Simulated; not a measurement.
Run report: SiO$_{2}$, molecular dynamics (part 1 of 3)

- system: SiO$_{2}$ (slab, 24 atoms in the cell)
- method: DFT PBE, scalar-relativistic, plane waves, PAW, PAW set soft_1, no spin polarisation

The structure derives from an entry of the Crystallography Open Database. The input holds or restrains some coordinates. It belongs to a series of runs on one base structure; here: dynamics from the last frame of the run before. Figures and captions count atoms from 1; the log counts them from 0 in places.

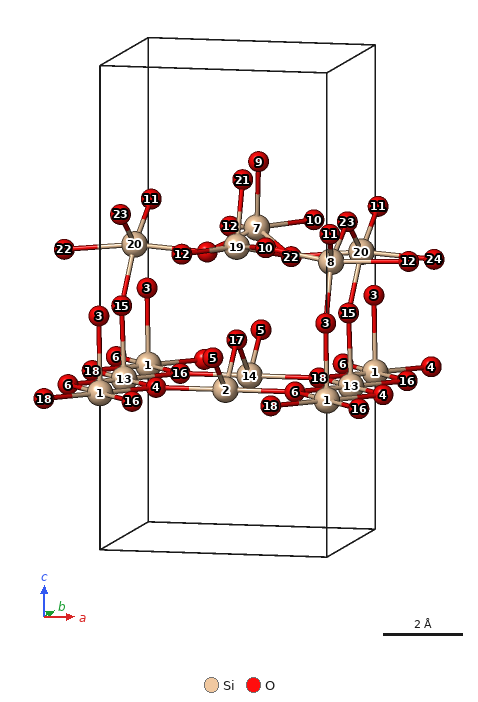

**Figure 1.** The starting structure (ball-and-stick view of the cell of the calculation, with the vacuum cut short, seen slightly off an axis; bonded neighbours outside the cell are drawn too; atoms are numbered from 1 in the order of the input). An atom can appear more than once, as a periodic image.

**Results in brief**

| quantity | value |
| --- | --- |
| outcome | finished |
| mean temperature over the second half | 1737 K |
| trajectory | 130 steps, 195 fs |
| ensemble | nvt_langevin |
| temperature in the input | 1800.0 K |
| time step | 1.5 fs |
| electrons treated | 128 |
| potential energy (free energy of the electrons) (last step) | −14169.4455 eV |
| Fermi energy (last step) | −0.022 eV |
| largest force (length of the vector) (last step), held atoms and coordinates included | 6.403 eV/Å |
| hardware | 1 thread of Arm Neoverse V2, 24 GiB of memory available, shared host |
| wall time | 21 min |
| peak memory | 0.81 GiB |

**Remarks**

The k-point mesh may be coarse for a cell of this size, so the results may not be converged. So short a trajectory is not equilibrated.

**The input**
```yaml
crystal:
  lattice:
    - [5.920605, 0.0, 0.0]
    - [0.0, 5.3368, 0.0]
    - [0.0, 0.0, 17.771416]
  atoms:
    - { symbol: Si, position: [0.0, 0.0, 0.0562701] }
    - { symbol: Si, position: [0.5, 0.25, 0.0562701] }
    - { symbol: O, position: [0.99602073, -0.00496036, 0.16748885] }
    - { symbol: O, position: [0.1941, 0.25, 0.0562701] }
    - { symbol: O, position: [0.49763153, -0.00142535, 0.11239385] }
    - { symbol: O, position: [0.8059, 0.25, 0.0562701] }
    - { symbol: Si, position: [0.48968492, -0.05022589, 0.26183236] }
    - { symbol: Si, position: [-0.02009609, 0.18492554, 0.24858552] }
    - { symbol: O, position: [0.51693491, -0.14423736, 0.36103564] }
    - { symbol: O, position: [0.69036045, 0.18741332, 0.26548742] }
    - { symbol: O, position: [0.02653209, -0.06289903, 0.29853071] }
    - { symbol: O, position: [0.31577608, 0.21121976, 0.25133866] }
    - { symbol: Si, position: [0.0, 0.5, 0.0562701] }
    - { symbol: Si, position: [0.5, 0.75, 0.0562701] }
    - { symbol: O, position: [0.9910689, 0.49126474, 0.16223981] }
    - { symbol: O, position: [0.1941, 0.75, 0.0562701] }
    - { symbol: O, position: [0.49916626, 0.48795128, 0.11857245] }
    - { symbol: O, position: [0.8059, 0.75, 0.0562701] }
    - { symbol: Si, position: [0.50326439, 0.4660616, 0.25398018] }
    - { symbol: Si, position: [0.00582554, 0.68928125, 0.24283055] }
    - { symbol: O, position: [0.51635946, 0.52952391, 0.34811472] }
    - { symbol: O, position: [0.68861625, 0.72632894, 0.23093055] }
    - { symbol: O, position: [-0.00423271, 0.44445449, 0.29582785] }
    - { symbol: O, position: [0.32079205, 0.71324982, 0.2342234] }
basis:
  ecutwfc: 420.0
kpoints:
  mp_grid: { grid: [2, 2, 1] }
hamiltonian:
  xc: pbe
  pseudopotentials: { kind: paw, paw: { folder: soft_1 } }
scf:
  occupations: { method: fermi_dirac, width: 0.05 }
  lower_state_search: "off"
md:
  timestep: 1.5
  n_steps: 130
  ensemble: nvt_langevin
  temperature: 1800.0
  initial_velocities: maxwell_boltzmann
  seed: 265862
  friction: 0.01
  constraints: [{ sites: [0, 1, 3, 5, 12, 13, 15, 17] }]
```

Run as:
```bash
dft run input.yaml --threads 1 --pin off --max-ram 3072MiB --backend cpu --events-out ev --progress --plain --runs-dir out
```

**Log**
```
Warning: md: disabling space-group detection — thermal motion breaks the input geometry's symmetry, so no spatial operation reduces the k-mesh or symmetrises the density; time reversal is kept, so that k and −k are solved as one point where they differ and the mesh holds both, and exact exchange and, on two spinor components, a DFT+U term hold to it where the run has them: on two components no moment then forms, and a state that bears one, which a typed moment (crystal.atoms[].spin; refused beside efield: under a hybrid functional) reaches, can lie lower, under hf by electronvolts; crystal.symmetry.detect: false (a key that needs symmetry detection or time reversal refuses this as the deck is read) with time_reversal: false beside it drops time reversal too
Engine: dft, aarch64-unknown-linux-gnu
Pseudopotentials: kind: paw
Pseudopotential: Si, paw, valence charge 4, recommended cutoff 420 eV (normal), [file]
Pseudopotential: O, paw, valence charge 6, recommended cutoff 420 eV (normal), [file]
Functional definition: PBE
  parameter kappa = 0.804
  parameter beta = 0.06672455060314922
  exchange = pbe_x(kappa = kappa, mu = beta*pi^2/3)
  correlation = pbe_c(beta = beta)
Crystal: 24 atoms, lattice volume = 561.525 Å³
Basis set: ecut = 420 eV, 10957 PW (Γ), exchange–correlation on 80×72×240 points (8 copies of the dense FFT grid, shifted against one another)
Bands: 88, of which v1, the nominal top of the filled ones, is band 64 counted from 1 (63 counted from 0)
Symmetry: 1 space group operations
k-points: 4
Non-local potential: Si, projectors of the file, l = 0: 2, l = 1: 2, l = 2: 1
Non-local potential: O, projectors of the file, l = 0: 2, l = 1: 2, l = 2: 1
PAW form: soft (Blöchl's): semilocal exchange-correlation on the pseudo side does not see the compensation charge
PAW one-centre angular grid: Si, 110 points (default); XC on 64 Gauss nodes
PAW one-centre angular grid: O, 110 points (default); XC on 64 Gauss nodes
Initial density: superposition of atomic densities (neutral atoms: chi_scale 0, normalization atom)
Initial wavefunctions: pseudopotential atomic-orbital guess
Functional: x = pbe(κ = 0.804, μ = 0.2195149727645171), c = pbe(β = 0.06672455060314922)
SCF iter   1: F=—  HF=-14193.302138 eV  |F-HF|=—  |Δ(HF+E_count)|=         —  Δρ=1.21e-1  dr2=1.31e2  ethr=3.10e-3  ⟨swp⟩=7.5  Hψ=1891  notcnv=0  defer=48
preconditioner: auto → LDOS  [insulator: Δε(μ)=0.252 eV  Ē_g=17.135 eV  σ=0.050 eV  W_gap=0.59  n_scr=94 (ndim 8)  ℏωp=17.7 eV  f_vac=0.541  D(μ)=6.76/eV (n_scr^D=28)  ε∞_Penn≈2.1  β→1.0]
SCF iter   2: F=—  HF=-14237.654931 eV  |F-HF|=—  |Δ(HF+E_count)|=    4.44e1  Δρ=2.43e-1  dr2=6.89e2  ethr=3.10e-3  ⟨swp⟩=9.8  Hψ=1479  notcnv=0  defer=57  recentre
SCF iter   3: F=—  HF=-14174.354179 eV  |F-HF|=—  |Δ(HF+E_count)|=    6.33e1  Δρ=4.31e-2  dr2=2.07e1  ethr=3.10e-3  ⟨swp⟩=5.8  Hψ=1187  notcnv=0  defer=58
SCF iter   4: F=—  HF=-14171.421649 eV  |F-HF|=—  |Δ(HF+E_count)|=    2.93e0  Δρ=1.79e-2  dr2=7.78e0  ethr=3.10e-3  ⟨swp⟩=4.0  Hψ=663  notcnv=0  defer=66
SCF iter   5: F=—  HF=-14170.408835 eV  |F-HF|=—  |Δ(HF+E_count)|=    1.01e0  Δρ=1.38e-2  dr2=2.24e0  ethr=3.10e-3  ⟨swp⟩=4.0  Hψ=476  notcnv=0  defer=60
SCF iter   6: F=—  HF=-14170.179919 eV  |F-HF|=—  |Δ(HF+E_count)|=   2.29e-1  Δρ=9.98e-3  dr2=1.21e0  ethr=1.75e-3  ⟨swp⟩=3.2  Hψ=357  notcnv=0  defer=60
SCF iter   7: F=—  HF=-14170.047768 eV  |F-HF|=—  |Δ(HF+E_count)|=   1.32e-1  Δρ=6.49e-3  dr2=9.40e-1  ethr=9.43e-4  ⟨swp⟩=2.2  Hψ=392  notcnv=0  defer=64
SCF iter   8: F=—  HF=-14169.929821 eV  |F-HF|=—  |Δ(HF+E_count)|=   1.18e-1  Δρ=1.11e-2  dr2=1.54e0  ethr=7.35e-4  ⟨swp⟩=3.5  Hψ=361  notcnv=0  defer=62
SCF iter   9: F=—  HF=-14169.909910 eV  |F-HF|=—  |Δ(HF+E_count)|=   1.99e-2  Δρ=7.89e-3  dr2=1.65e0  ethr=7.35e-4  ⟨swp⟩=3.0  Hψ=422  notcnv=0  defer=63
SCF iter  10: F=—  HF=-14169.882510 eV  |F-HF|=—  |Δ(HF+E_count)|=   2.74e-2  Δρ=6.44e-3  dr2=9.07e-1  ethr=7.35e-4  ⟨swp⟩=2.0  Hψ=334  notcnv=0  defer=63
SCF iter  11: F=—  HF=-14169.857574 eV  |F-HF|=—  |Δ(HF+E_count)|=   2.49e-2  Δρ=3.57e-3  dr2=1.55e-1  ethr=7.09e-4  ⟨swp⟩=2.0  Hψ=298  notcnv=0  defer=63
SCF iter  12: F=—  HF=-14169.853940 eV  |F-HF|=—  |Δ(HF+E_count)|=   3.63e-3  Δρ=1.89e-3  dr2=1.22e-1  ethr=1.21e-4  ⟨swp⟩=2.0  Hψ=476  notcnv=0  defer=63
SCF iter  13: F=—  HF=-14169.850139 eV  |F-HF|=—  |Δ(HF+E_count)|=   3.80e-3  Δρ=4.44e-4  dr2=1.28e-3  ethr=9.54e-5  ⟨swp⟩=5.5  Hψ=444  notcnv=0  defer=56
SCF iter  14: F=—  HF=-14169.850301 eV  |F-HF|=—  |Δ(HF+E_count)|=   1.62e-4  Δρ=3.27e-4  dr2=2.69e-3  ethr=9.98e-7  ⟨swp⟩=2.0  Hψ=542  notcnv=0  defer=56
SCF iter  15: F=—  HF=-14169.850253 eV  |F-HF|=—  |Δ(HF+E_count)|=   4.80e-5  Δρ=1.81e-4  dr2=2.73e-4  ethr=9.98e-7  ⟨swp⟩=1.2  Hψ=297  notcnv=0  defer=56
SCF iter  16: F=—  HF=-14169.850241 eV  |F-HF|=—  |Δ(HF+E_count)|=   1.17e-5  Δρ=4.84e-5  dr2=1.74e-5  ethr=2.13e-7  ⟨swp⟩=1.5  Hψ=387  notcnv=0  defer=56
SCF iter  17: F=—  HF=-14169.849895 eV  |F-HF|=—  |Δ(HF+E_count)|=   3.46e-4  Δρ=3.14e-5  dr2=5.65e-6  ethr=1.36e-8  ⟨swp⟩=2.2  Hψ=568  notcnv=0  defer=56
SCF iter  18: F=—  HF=-14169.849898 eV  |F-HF|=—  |Δ(HF+E_count)|=   2.49e-6  Δρ=2.56e-5  dr2=3.93e-6  ethr=4.41e-9  ⟨swp⟩=2.0  Hψ=495  notcnv=0  defer=56
SCF iter  19: F=—  HF=-14169.849898 eV  |F-HF|=—  |Δ(HF+E_count)|=   4.51e-7  Δρ=1.87e-5  dr2=2.36e-6  ethr=3.07e-9  ⟨swp⟩=1.5  Hψ=351  notcnv=0  defer=56
SCF iter  20: F=—  HF=-14169.849900 eV  |F-HF|=—  |Δ(HF+E_count)|=   1.80e-6  Δρ=1.11e-5  dr2=7.66e-7  ethr=1.85e-9  ⟨swp⟩=1.0  Hψ=296  notcnv=0  defer=56
SCF iter  21: F=—  HF=-14169.849901 eV  |F-HF|=—  |Δ(HF+E_count)|=   8.55e-7  Δρ=4.79e-6  dr2=1.29e-7  ethr=5.98e-10  ⟨swp⟩=2.2  Hψ=381  notcnv=0  defer=56
SCF iter  22: F=—  HF=-14169.849901 eV  |F-HF|=—  |Δ(HF+E_count)|=   3.15e-7  Δρ=2.19e-6  dr2=3.68e-8  ethr=1.01e-10  ⟨swp⟩=2.0  Hψ=432  notcnv=0  defer=56
SCF iter  23: F=-14169.849901 eV  HF=-14169.849901 eV  |F-HF|=1.35e-8  |Δ(HF+E_count)|=   1.02e-7  Δρ=9.47e-7  dr2=8.90e-9  ethr=1.87e-11  ⟨swp⟩=5.0  Hψ=1290  notcnv=0
SCF 1 converged in 23 iterations: F = -14169.849901 eV  dr2 = 8.90e-9
  greatest PAW one-centre occupation: 0.880 electrons in one spin orbital (limit 2), on the O atom at site 8 (counted from 0), in its partial waves of l = 0
md step     0: t =     0.00 fs  T =  1800.0 K  F+E_penalty+E_count = -14169.84990113 eV  E_kin = 3.722688 eV  (23 SCF iters)
Initial density: handed on by an earlier stage of this run
Initial wavefunctions: those handed on with the density
iter 1 solved again at ethr=1.69e-4 eV; its pass at ethr=3.10e-3 eV (dr2=2.16e-1 eV) is discarded
SCF iter   1: F=—  HF=-14169.964803 eV  |F-HF|=—  |Δ(HF+E_count)|=         —  Δρ=5.59e-3  dr2=2.22e-1  ethr=1.69e-4  ⟨swp⟩=9.8  Hψ=2091  notcnv=0  defer=1
preconditioner: auto → LDOS  [metal: Δε(μ)=0.083 eV  Ē_g=14.642 eV  σ=0.050 eV  W_gap=0.37  n_scr=94 (ndim 8)  ℏωp=17.7 eV  f_vac=0.554  D(μ)=9.89/eV (n_scr^D=62)  β→1.0]
SCF iter   2: F=—  HF=-14169.930279 eV  |F-HF|=—  |Δ(HF+E_count)|=   3.45e-2  Δρ=2.65e-3  dr2=4.03e-2  ethr=1.69e-4  ⟨swp⟩=4.5  Hψ=714  notcnv=0  defer=31
SCF iter   3: F=—  HF=-14169.923743 eV  |F-HF|=—  |Δ(HF+E_count)|=   6.54e-3  Δρ=1.06e-3  dr2=8.39e-3  ethr=3.15e-5  ⟨swp⟩=2.0  Hψ=576  notcnv=0  defer=62
SCF iter   4: F=—  HF=-14169.924084 eV  |F-HF|=—  |Δ(HF+E_count)|=   3.41e-4  Δρ=7.17e-4  dr2=3.20e-3  ethr=6.55e-6  ⟨swp⟩=2.0  Hψ=497  notcnv=0  defer=62
SCF iter   5: F=—  HF=-14169.924274 eV  |F-HF|=—  |Δ(HF+E_count)|=   1.91e-4  Δρ=4.69e-4  dr2=1.21e-3  ethr=2.50e-6  ⟨swp⟩=1.5  Hψ=292  notcnv=0  defer=62
[...]
  greatest PAW one-centre occupation: 0.881 electrons in one spin orbital (limit 2), on the O atom at site 8 (counted from 0), in its partial waves of l = 0
md step     1: t =     1.50 fs  T =  1799.4 K  F+E_penalty+E_count = -14169.92427052 eV  E_kin = 3.721393 eV  (13 SCF iters)
[... from here on the SCF iterations and repeated set-up lines of each step are left out, up to the last step ...]
md step     2: t =     3.00 fs  T =  1785.5 K  F+E_penalty+E_count = -14169.82486593 eV  E_kin = 3.692656 eV  (14 SCF iters)
md step     3: t =     4.50 fs  T =  1590.2 K  F+E_penalty+E_count = -14169.61284129 eV  E_kin = 3.288824 eV  (14 SCF iters)
md step     4: t =     6.00 fs  T =  1549.2 K  F+E_penalty+E_count = -14169.37589327 eV  E_kin = 3.203989 eV  (14 SCF iters)
md step     5: t =     7.50 fs  T =  1414.2 K  F+E_penalty+E_count = -14169.18824046 eV  E_kin = 2.924746 eV  (10 SCF iters)
md step     6: t =     9.00 fs  T =  1318.1 K  F+E_penalty+E_count = -14169.09934787 eV  E_kin = 2.726024 eV  (10 SCF iters)
md step     7: t =    10.50 fs  T =  1330.6 K  F+E_penalty+E_count = -14169.07983610 eV  E_kin = 2.751880 eV  (10 SCF iters)
md step     8: t =    12.00 fs  T =  1280.9 K  F+E_penalty+E_count = -14169.09559101 eV  E_kin = 2.649145 eV  (10 SCF iters)
md step     9: t =    13.50 fs  T =  1295.8 K  F+E_penalty+E_count = -14169.11897369 eV  E_kin = 2.679941 eV  (11 SCF iters)
md step    10: t =    15.00 fs  T =  1440.2 K  F+E_penalty+E_count = -14169.09495941 eV  E_kin = 2.978666 eV  (14 SCF iters)
md step    11: t =    16.50 fs  T =  1423.0 K  F+E_penalty+E_count = -14168.98546951 eV  E_kin = 2.942932 eV  (9 SCF iters)
md step    12: t =    18.00 fs  T =  1468.8 K  F+E_penalty+E_count = -14168.81968149 eV  E_kin = 3.037749 eV  (13 SCF iters)
md step    13: t =    19.50 fs  T =  1369.2 K  F+E_penalty+E_count = -14168.66986320 eV  E_kin = 2.831637 eV  (12 SCF iters)
md step    14: t =    21.00 fs  T =  1305.6 K  F+E_penalty+E_count = -14168.63461373 eV  E_kin = 2.700216 eV  (14 SCF iters)
md step    15: t =    22.50 fs  T =  1408.6 K  F+E_penalty+E_count = -14168.81169822 eV  E_kin = 2.913303 eV  (12 SCF iters)
md step    16: t =    24.00 fs  T =  1608.6 K  F+E_penalty+E_count = -14169.13151961 eV  E_kin = 3.326782 eV  (13 SCF iters)
md step    17: t =    25.50 fs  T =  1816.8 K  F+E_penalty+E_count = -14169.43251747 eV  E_kin = 3.757414 eV  (12 SCF iters)
md step    18: t =    27.00 fs  T =  1899.9 K  F+E_penalty+E_count = -14169.63960559 eV  E_kin = 3.929333 eV  (11 SCF iters)
md step    19: t =    28.50 fs  T =  1896.9 K  F+E_penalty+E_count = -14169.68555190 eV  E_kin = 3.922994 eV  (11 SCF iters)
md step    20: t =    30.00 fs  T =  2166.5 K  F+E_penalty+E_count = -14169.55996272 eV  E_kin = 4.480718 eV  (13 SCF iters)
md step    21: t =    31.50 fs  T =  1976.8 K  F+E_penalty+E_count = -14169.25890446 eV  E_kin = 4.088362 eV  (8 SCF iters)
md step    22: t =    33.00 fs  T =  1733.8 K  F+E_penalty+E_count = -14168.83164186 eV  E_kin = 3.585681 eV  (8 SCF iters)
md step    23: t =    34.50 fs  T =  1604.0 K  F+E_penalty+E_count = -14168.37721409 eV  E_kin = 3.317230 eV  (8 SCF iters)
md step    24: t =    36.00 fs  T =  1408.2 K  F+E_penalty+E_count = -14167.99944808 eV  E_kin = 2.912298 eV  (8 SCF iters)
md step    25: t =    37.50 fs  T =  1475.2 K  F+E_penalty+E_count = -14167.76648636 eV  E_kin = 3.051052 eV  (9 SCF iters)
md step    26: t =    39.00 fs  T =  1511.1 K  F+E_penalty+E_count = -14167.68157599 eV  E_kin = 3.125288 eV  (9 SCF iters)
md step    27: t =    40.50 fs  T =  1705.4 K  F+E_penalty+E_count = -14167.76071199 eV  E_kin = 3.527093 eV  (9 SCF iters)
md step    28: t =    42.00 fs  T =  1838.6 K  F+E_penalty+E_count = -14168.00889776 eV  E_kin = 3.802538 eV  (9 SCF iters)
md step    29: t =    43.50 fs  T =  1939.0 K  F+E_penalty+E_count = -14168.34393299 eV  E_kin = 4.010105 eV  (8 SCF iters)
md step    30: t =    45.00 fs  T =  1851.4 K  F+E_penalty+E_count = -14168.64262720 eV  E_kin = 3.828891 eV  (12 SCF iters)
md step    31: t =    46.50 fs  T =  2097.3 K  F+E_penalty+E_count = -14168.84943781 eV  E_kin = 4.337486 eV  (8 SCF iters)
md step    32: t =    48.00 fs  T =  2304.6 K  F+E_penalty+E_count = -14168.91940506 eV  E_kin = 4.766254 eV  (9 SCF iters)
md step    33: t =    49.50 fs  T =  2377.3 K  F+E_penalty+E_count = -14168.82396892 eV  E_kin = 4.916544 eV  (11 SCF iters)
md step    34: t =    51.00 fs  T =  2278.4 K  F+E_penalty+E_count = -14168.55626920 eV  E_kin = 4.712140 eV  (11 SCF iters)
```
